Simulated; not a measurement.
Run report: Al₃Cu₂, band-structure calculation (part 2 of 2)

Al₃Cu₂ (P-3m1, 5 atoms in the cell); DFT HSE06, scalar-relativistic, plane waves, PAW, no spin polarisation; cutoff 420 eV, 6×6×6 k-mesh, Gaussian smearing of 0.1 eV. The structure derives from a Materials Project entry.

```
hybrid outer 3: dexx = +1.231e-9 eV, tail = 4.92e-10 eV, Δε = 1.89e-4 eV (about 2.86e-5 eV left of the loop's levels), ΔF = 2.19e-4 eV/Å (tail 5.18e-5)
NSCF: frozen V_eff on 39 k-points
hybrid SCF converged: 3 outer / 21 inner (+10 warm-up), last move |dexx| = 1.23e-9 eV, tail = 4.92e-10 eV
Stability not checked: this state was not tested for a lower state beside it, because the functional holds exact exchange (a hybrid, or Hartree-Fock), whose exchange loop this test does not read (fock_operator; see scf.lower_state_search)
Free energy (F): -14862.708786 eV
Frozen-core exchange: fock
Harris-Foulkes:  -14862.708786 eV  (|F-HF|=1.96e-10)
Internal energy: -14862.703936 eV  (E = F + TS)
E sigma→0 (E₀):  -14862.706361 eV
Entropy (-TS):   -0.004850 eV (-0.970 meV/atom)
Fermi energy:    10.753125 eV
--- Per-component energies (eV) ---
  E_band       = -1062.576394
  E_kinetic    = 670.707058
  E_local      = -11754.578235  (includes V_loc(G=0)·N_el)
  E_nonlocal   = 818.204672
  E_hartree    = 5300.957063
  E_xc         = -242.483745
  E_vxc        = -256.734269  (∫ρ·V_xc dr)
  E_exx        = -227.746853  (= α·E_x^exact, valence–valence)
  E_paw        = -4563.586210  (= ΣΔE_a)
  E_vpaw       = -686.595248  (= ΣTr[D̂ρ^β])
  E_aug_tail   = 0.000535  (compensation charges beyond the density's cutoff)
  E_ewald      = -4863.593145
  E_core_change = -0.585076  (= ΣΔE_core)
  E_smearing   = -0.004850  (= −TS)
  E_closure    = 0.000000  (closes the sum)
  Σ components = -14862.708786   (vs F -14862.708786, Δ=0.00e0)
--- Forces (eV/Å), atoms counted from 1 ---
  atom   1  Al    -0.00000000    -0.00000000     0.00000000
  atom   2  Al     0.00000000     0.00000000    -0.04631438
  atom   3  Al    -0.00000000    -0.00000000     0.04631438
  atom   4  Cu    -0.00000000     0.00000000     0.07665211
  atom   5  Cu     0.00000000    -0.00000000    -0.07665211
  max |Σ_I F_I| component: 2.46e-18 eV/Å
--- Stress (GPa, compression-positive) ---
       -1.517752      -0.000000       0.000000
       -0.000000      -1.517752      -0.000000
        0.000000      -0.000000      -1.186597
  P = ⅓ Tr σ = -1.4074 GPa (-14.074 kbar)
--- Band table (eV; the first three rows and the last of 34) ---
  k-point 0: bands = ["-109.3636", "-109.3623", "-65.1449", "-65.1390", "-65.1365", "-65.1365", "-65.1295", "-65.1295", "-1.6064", "3.3383", "3.9870", "4.2473", "4.2473", "4.4681", "4.4681", "5.0783", "5.0783", "5.3340", "5.3340", "6.3118", "6.5545", "10.5789", "10.5789", "12.3020", "12.3020", "13.7233", "14.1013", "16.6944", "16.6944"]
  k-point 1: bands = ["-109.3636", "-109.3623", "-65.1451", "-65.1389", "-65.1366", "-65.1366", "-65.1294", "-65.1294", "-1.4316", "2.6252", "4.0798", "4.2231", "4.2231", "4.4581", "4.4581", "5.1071", "5.1071", "5.3388", "5.3388", "5.4879", "8.3446", "10.7842", "10.7842", "12.4062", "12.4062", "13.7383", "14.2114", "15.3814", "15.3814"]
  k-point 2: bands = ["-109.3637", "-109.3623", "-65.1455", "-65.1387", "-65.1367", "-65.1367", "-65.1294", "-65.1294", "-0.9305", "1.3699", "4.1633", "4.1824", "4.1824", "4.4311", "4.4311", "5.1824", "5.1824", "5.2327", "5.3304", "5.3304", "10.7538", "11.3753", "11.3753", "12.6386", "12.6386", "13.7749", "13.9563", "13.9563", "14.4962"]
  k-point 33: bands = ["-109.3630", "-109.3630", "-65.1432", "-65.1432", "-65.1363", "-65.1311", "-65.1311", "-65.1282", "3.0465", "3.3754", "3.3754", "3.6148", "3.6148", "4.2751", "4.6684", "4.8074", "4.8074", "5.1449", "5.5329", "5.5329", "6.0057", "6.0057", "6.0342", "7.6933", "16.0056", "16.4370", "16.4370", "17.5098", "17.5098"]
--- Löwdin populations: 5 sites ---
  site symbol       q [e]
     0     Al      3.4413
     1     Al      3.2928
     2     Al      3.2928
     3     Cu     18.3192
     4     Cu     18.3192
  spilling = 0.007123 (of n_electrons = 47.000000)
```

### File populations.tsv
```
# site	symbol	l	j	q
# orbitals = lowdin
# n_electrons = 47.000000
# spilling = 0.007123
0	Al	0_3S	-	0.959033
0	Al	1_3P	-	2.482280
1	Al	0_3S	-	0.912489
1	Al	1_3P	-	2.380300
2	Al	0_3S	-	0.912489
2	Al	1_3P	-	2.380300
3	Cu	0_3S	-	1.984607
3	Cu	0_4S	-	0.574271
3	Cu	1_3P	-	5.996623
3	Cu	2_3D	-	9.763669
4	Cu	0_3S	-	1.984607
4	Cu	0_4S	-	0.574271
4	Cu	1_3P	-	5.996623
4	Cu	2_3D	-	9.763669
```

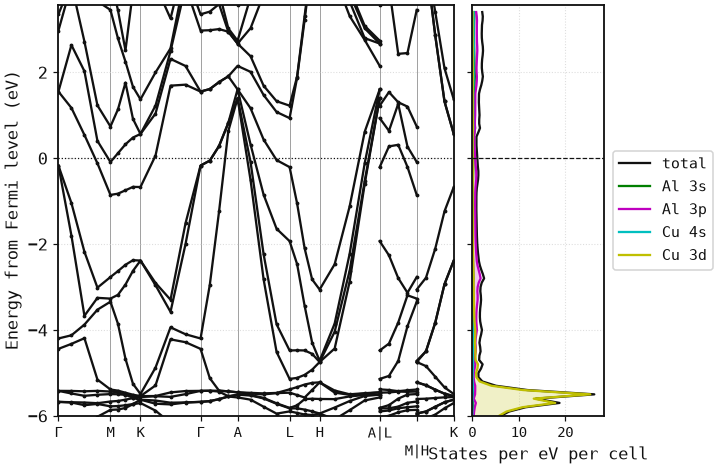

Band structure along Γ–M–K–Γ–A–L–H–A|L–M|H–K and density of states (projected on Löwdin-orthogonalised atomic shells), with energies from the Fermi level. Bands cross the Fermi level: a metal at this level of theory.

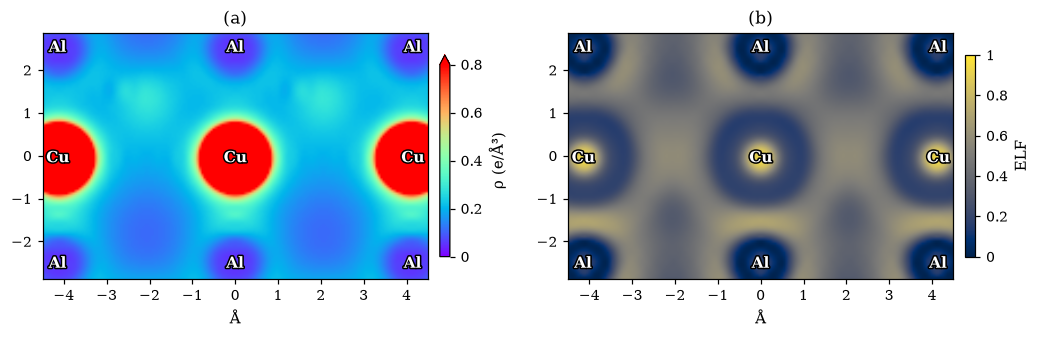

(a) valence pseudo-density; (b) electron localisation function on the (010) plane of the conventional cell. The plane passes through Al and Cu nuclei. Al–Cu (2.46 Å): ρ at the midpoint is about 0.32 e/Å³; the ELF peaks at about 0.70 between the atoms. Al–Cu (2.58 Å): the density is about 0.25 e/Å³ at the midpoint; the ELF is about 0.35 at the midpoint, which marks nearly free electrons, as in a simple metal. Away from the nuclei the density in this plane falls to 0.11 e/Å³ at its lowest. The strong features right at Cu lie inside the PAW spheres (semicore, d or f shells) and say nothing about bonding. In a PAW calculation such maps are meaningful between the atoms, not at the nuclei.

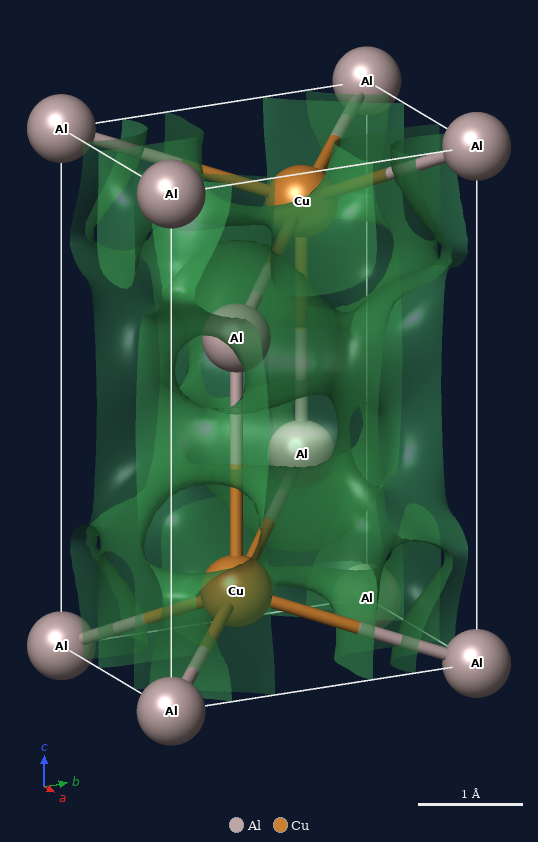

Isosurface of the ELF at 0.45 (green), seen slightly off an axis. Core shells and regions of very low density are left out. Sticks mark near contacts. The outline is the cell set on symmetry axes. Profiles from the grid: Al–Cu (2.46 Å): the ELF peaks at about 0.70 between the atoms. Al–Cu (2.52 Å): the ELF is about 0.45 at the midpoint, as expected for metallic bonding.

The run was set up as follows.

### Input
```yaml
crystal:
  lattice:
    - [4.1426523368, 0.0, 0.0]
    - [-2.0713261684, 3.5876421627, 0.0]
    - [0.0, 0.0, 5.0402725459]
  atoms:
    - { symbol: Al, position: [0.0, 0.0, 0.0] }
    - { symbol: Al, position: [0.3333333333, 0.6666666667, 0.3511894959] }
    - { symbol: Al, position: [0.6666666667, 0.3333333333, 0.6488105041] }
    - { symbol: Cu, position: [0.3333333333, 0.6666666667, 0.840175054] }
    - { symbol: Cu, position: [0.6666666667, 0.3333333333, 0.159824946] }
basis:
  ecutwfc: 420
kpoints:
  mp_grid: { grid: [6, 6, 6] }
  band_path:
    path:
      - [[0.0, 0.0, 0.0], [0.5, 0.0, 0.0], [0.33333333, 0.33333333, 0.0], [0.0, 0.0, 0.0], [0.0, 0.0, 0.5], [0.5, 0.0, 0.5], [0.33333333, 0.33333333, 0.5], [0.0, 0.0, 0.5]]
      - [[0.5, 0.0, 0.5], [0.5, 0.0, 0.0]]
      - [[0.33333333, 0.33333333, 0.5], [0.33333333, 0.33333333, 0.0]]
    npoints: 4
hamiltonian:
  xc: hse06
scf:
  occupations: { method: gaussian, width: 0.1 }
output:
  forces: true
  stress: true
  eigenvalues: true
  populations: true
  dos: { projected: true, de: 0.02 }
  bader: false
  write_density: true
  write_potential: true
  elf: true
  volumetric_format: npy
```

Command:
```bash
dft run input.yaml --threads 2 --pin off --max-ram 5120MiB --backend cpu --events-out ev --progress --plain --runs-dir out
```

### Summary

| quantity | value |
| --- | --- |
| outcome | converged |
| space group (tolerance 0.01 Å) | P-3m1 (164) |
| electrons treated | 47 |
| free energy | −14862.7088 eV |
| Fermi energy | 10.753 eV |
| gap on the k-point mesh | none (metallic) |
| pressure | −1.41 GPa |
| largest force (length of the vector) | 0.077 eV/Å |
| hardware | 2 threads of Intel Xeon (Granite Rapids), 64 GiB of memory available, shared host |
| wall time | 7.2 min (CPU time 14 min) |
| peak memory | 2.8 GiB |

Warnings of the run: the exchange loop's threshold is looser than advised for the stress; the SCF threshold is looser than advised for the printed stress.
